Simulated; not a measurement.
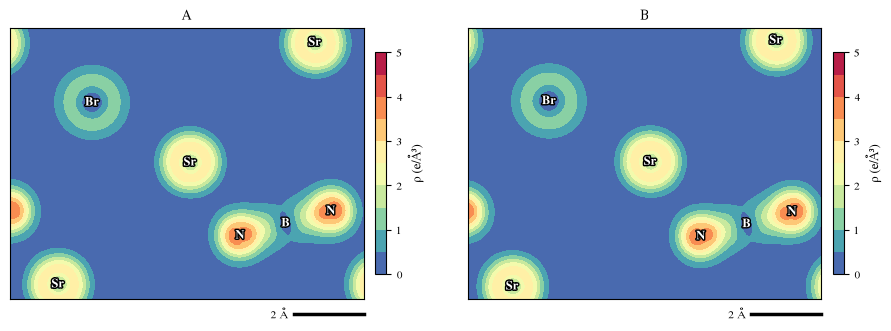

Sr₂BBrN₂. The valence electron density of two cells that differ in size, on the (101̄) plane of each (indices in the axes of the calculation cell), at one length scale and on one colour scale; one has 21.7 and the other 23.0 Å³ an atom.

Theory: DFT r2SCAN, scalar-relativistic, plane waves, PAW.

In a PAW calculation such maps are meaningful between the atoms, not at the nuclei.

**Which panel shows the smaller cell, and what does the compression change?**

Panel A is the smaller cell, by 6 % in volume. From the larger cell to the smaller, Sr–Br goes from 3.38 to 3.29 Å, and the density at its midpoint from 0.08 to 0.1 e/Å³; Sr–N goes from 2.56 to 2.52 Å, and the density at its midpoint from 0.25 to 0.27 e/Å³; B–N goes from 1.35 to 1.34 Å; the pressure goes from −2.5 to 0.0 GPa; the Kohn–Sham gap goes from 2.7 eV to 2.8 eV.

Wall time of the runs with 6 atoms in the input: r2SCAN fixed-volume relaxation, 2.9 min; r2SCAN cell relaxation, 3.6 min. They ran on one thread of AMD EPYC (Zen 3). The times give a sense of scale, and aren't a controlled comparison. The hosts were shared, and the program was a development build.
